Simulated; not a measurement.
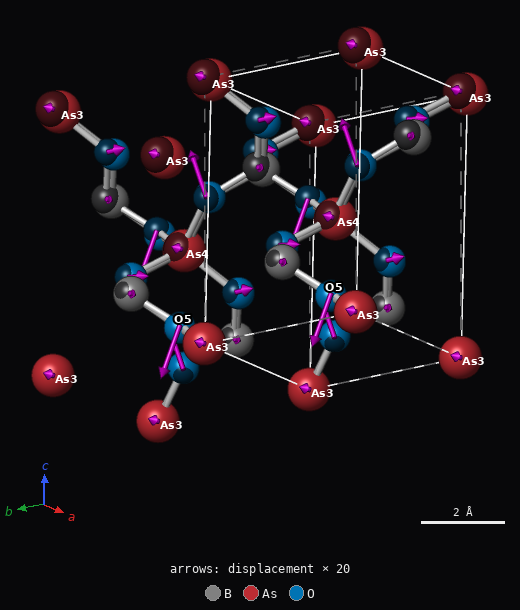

Solid BAsO₄ (set up in I-4), drawn pale, and a changed version of it, drawn solid. The purple arrows show how the atoms are displaced (without the part that the change of the cell carries along), magnified 20 times. The picture is a ball-and-stick view of the cell of the calculation, repeated 1 × 2 × 1 with one cell outlined, seen from a free direction.

The calculation used an electronic-structure code, DFT LDA, scalar-relativistic, plane waves, PAW. Set-up: plane-wave cutoff 420 eV; k-point mesh 6 × 6 × 4; occupations gaussian; smearing width 0.02 eV; no spin polarisation.

Question: What was done to the structure, and with what result?

Answer: Shear of c along a, +4.0 %, is applied. The cell is then held and the atoms relaxed. The drawn cell changes at constant volume: a = b unchanged at 4.439 Å, c 6.742 → 6.747 Å (+0.1 %), β 90.0° → 87.7°. The largest moves relative to the cell, 0.071 Å, are those of O atoms. Largest moves by element: O 0.071 Å, As 0.016 Å, B 0.011 Å. Among the bonded contacts that change: B–O 1.458 → 1.454 to 1.463 Å. The space group (tolerance 0.01 Å) goes from I-4 (No. 82) to P1 (No. 1). The energy rises by 2.7 meV per atom. Pressure: 0.0 GPa before, 0.0 GPa after. The principal stresses (compression positive) are 2.0 GPa along [3 0 −2], −2.0 GPa along [3 0 2], none along the third axis.

Wall times with 12 atoms in the input, where recorded: LDA single point, 22 s; LDA relaxation, 4.6 min. They ran on one thread of Arm Neoverse V1. Launch command: `dft run input.yaml --threads 1 --pin off --max-ram 2560MiB --backend cpu --events-out ev --progress --plain --runs-dir out`. The times give a sense of scale, and aren't a controlled comparison. The hosts were shared, and the program was a development build.
